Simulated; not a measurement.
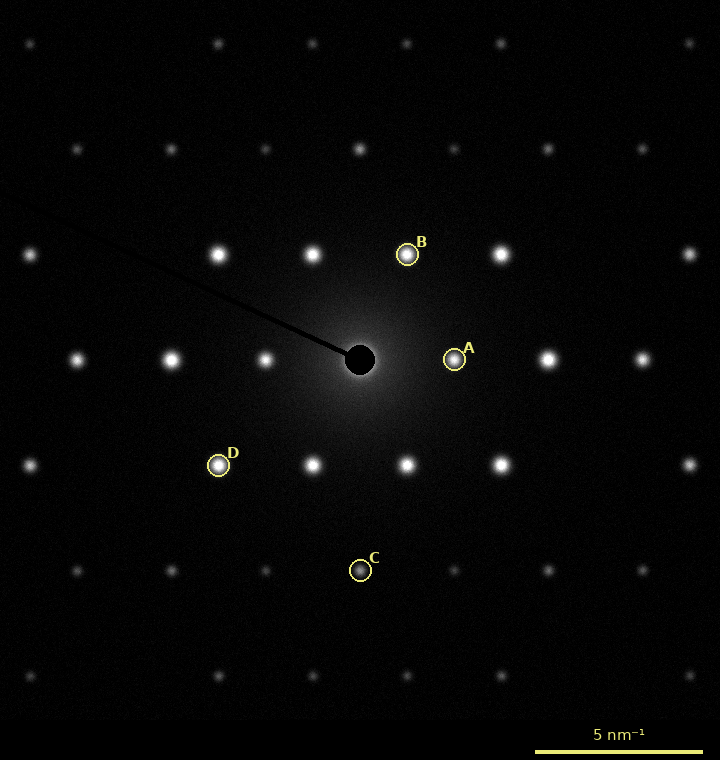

The pattern is a kinematic simulation for 80 kV electrons (no multiple scattering; isotropic B = 0.5 Å²). The zone axis points towards the electron source and the pattern is seen from the source side.

Crystal: Ge, space group Ia-3 (No. 206), a = 7.059 Å. Structure: the end point of a relaxation with DFT PBE, scalar-relativistic, plane waves, PAW.

| atom | site | symmetry | x | y | z |
| --- | --- | --- | --- | --- | --- |
| Ge | 16c | .3. | 0.1487 | 0.6487 | 0.8513 |

Spot A is indexed 0 0 -2 and spot B -1 2 -1.

Give hkl for C, D.

C = A − 2B = 2 -4 0 (d = 1.578 Å). D = −A − B = 1 -2 3 (d = 1.886 Å).

Find the zone axis.

The cross product of A and B is parallel to [210]; every spot obeys hu + kv + lw = 0.

The PBE cell relaxation behind this (8 atoms in its input) took 40 s of wall time on one thread (processor not recorded). The program was a development build.
